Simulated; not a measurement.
```yaml
crystal:
  lattice:
    - [9.33338, 0.00000, 0.00614]
    - [0.00000, 3.36162, 0.00000]
    - [-3.81810, 0.00000, 6.76966]
  atoms:
    - { symbol: Nb, position: [0.34316, 0.00000, 0.30438] }
    - { symbol: Nb, position: [0.84316, 0.50000, 0.30438] }
    - { symbol: Nb, position: [0.15684, 0.50000, 0.69562] }
    - { symbol: Nb, position: [0.65684, 0.00000, 0.69562] }
    - { symbol: As, position: [0.14118, 0.50000, 0.02831] }
    - { symbol: As, position: [0.64118, 0.00000, 0.02831] }
    - { symbol: As, position: [0.35882, 0.00000, 0.97169] }
    - { symbol: As, position: [0.85882, 0.50000, 0.97169] }
    - { symbol: As, position: [0.09479, 0.00000, 0.39178] }
    - { symbol: As, position: [0.59479, 0.50000, 0.39178] }
    - { symbol: As, position: [0.40521, 0.50000, 0.60822] }
    - { symbol: As, position: [0.90521, 0.00000, 0.60822] }
```

Space group C2/m.

Method: DFT PBEsol, scalar-relativistic, plane waves, PAW.

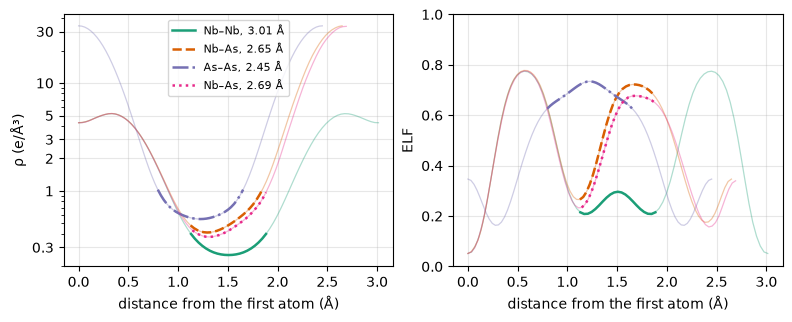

NbAs₂. Valence charge density (pseudo) and ELF along straight lines between neighbouring atoms. Thin, pale parts lie inside the atomic spheres.

The density is the valence pseudo-density of a PAW calculation; it isn't the true density close to the nuclei.

> Compare the contacts.

Nb–Nb (3.01 Å): the density is about 0.25 e/Å³ at the midpoint; the ELF is about 0.30 at the midpoint; no localised pair shows between them.
Nb–As (2.65 Å): the density is about 0.41 e/Å³ at the midpoint; the ELF is about 0.45 at the midpoint.
As–As (2.45 Å): the density is about 0.55 e/Å³ at the midpoint; the ELF peaks at about 0.75 between the atoms.
Nb–As (2.69 Å): ρ at the midpoint is about 0.38 e/Å³; the ELF is about 0.45 at the midpoint.

The PBEsol cell relaxation behind this (6 atoms in its input) took 6.6 min on one thread of Intel Xeon 6975P-C (Granite Rapids), with a peak memory of 1.2 GiB. The command was `dft run input.yaml --threads 1 --pin off --max-ram 2560MiB --backend cpu --events-out ev --progress --plain --runs-dir out`. The host was shared with other jobs. The program was a development build.
